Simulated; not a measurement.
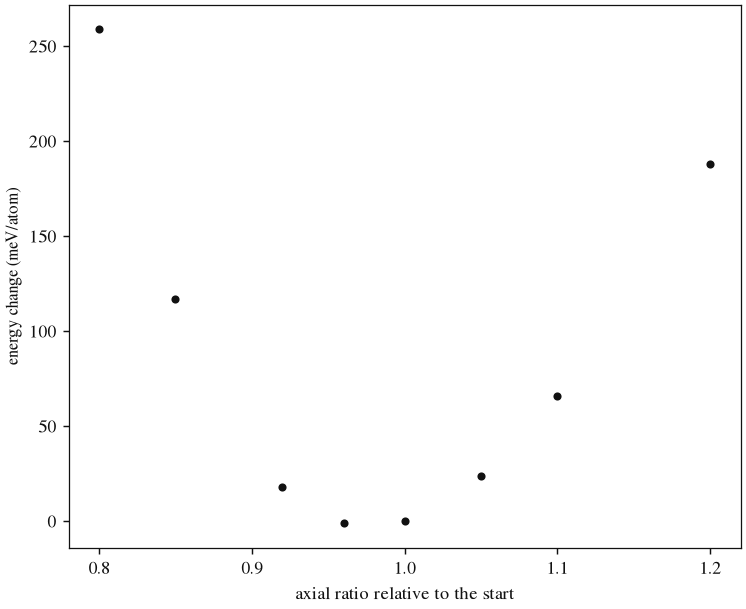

The figure shows the energy change against relative axial ratio.

Computed with an electronic-structure code: deformation of a crystal at fixed volume, lengths along the axis scaled against those across it, fractional coordinates fixed, by plane-wave density functional theory with PAW datasets, free energies less that of the undisturbed cell, pressure positive in compression; scalar-relativistic. Level: r2SCAN, no spin polarisation.

For which of these solids was it computed?
A. Ba₃PbO, Pm-3m (No. 221), 32.5 Å³/atom, path trigonal
B. CdS, P6_3mc (No. 186), 25.0 Å³/atom, path axial
C. Ca₂AsI, R-3m (No. 166), 31.1 Å³/atom, path axial

B, CdS: energy change from −1 meV/atom to 259 meV/atom. The others give: Ba₃PbO, energy change from 0 meV/atom to 1920 meV/atom; Ca₂AsI, energy change from 0.00 meV/atom to 98.15 meV/atom.

For Ba₃PbO, limits of the calculation: reference crystal is not relaxed.

For Ca₂AsI, limits of the calculation: reference crystal is not relaxed; the atomic fractions, and in a volume scan the shape, are frozen while scaling, which makes layered, chain and framework solids too stiff.

For CdS, limits of the calculation: reference crystal is not relaxed; the atomic fractions, and in a volume scan the shape, are frozen while scaling, which makes layered, chain and framework solids too stiff.

Time and hardware: 22 of the runs behind this (r2SCAN single point; inputs of 4 to 5 atoms) took 37 s to 1.7 min of wall time each (median 74 s), on one thread of Arm Neoverse V1 or Arm Neoverse V2. Launch command: `dft run input.yaml --threads 1 --pin off --max-ram 2560MiB --backend cpu --events-out ev --progress --plain --runs-dir out`. The hosts were shared with other jobs. The program was a development build.
